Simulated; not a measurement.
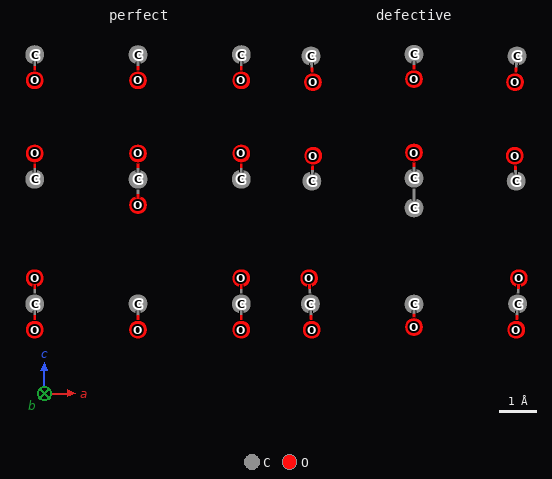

Left: perfect CO₂. Right: the same region with one point defect, after relaxing the atoms in a supercell of 48 sites. Style: ball-and-stick. Shown: the atoms within 5.4 Å of one point, in a slice 4.2 Å thick across the line of sight, along the b axis.

Theory: DFT PBE+D3(BJ), scalar-relativistic, plane waves, PAW. Set-up: plane-wave cutoff 420 eV; k-point mesh 2 × 2 × 2; occupations gaussian; smearing width 0.01 eV; no spin polarisation. The cell is small and the k-mesh coarse, so the numbers are rough. The axes drawn are those of the host's conventional cell.

### What kind of defect was made?

An oxygen atom is replaced by carbon.

The charge state of the cell is 0.

### How does the lattice respond?

In the host the O atom has 1 C at 1.17 Å; the C atom ends with 1 C at 1.36 Å. Of the host's atoms, an oxygen atom moves furthest from its site, by 0.19 Å. The C atom itself moves about 0.12 Å from where it was put, the exact value depending on how a shift of the host is counted. Relaxing the atoms from the host's sites lowers the energy by 1.17 eV. At a tolerance of 0.02 Å the relaxed supercell has space group Cm.

Wall times with 48 atoms in the input, where recorded: PBE+D3(BJ) single point, 5 s on 4 threads of Intel Xeon 6975P-C (Granite Rapids); PBE+D3(BJ) relaxation, 3.4 min on 4 threads of Arm Neoverse V1. Each time covers all that its run computed. The machines were shared with other jobs. The program was a development build.
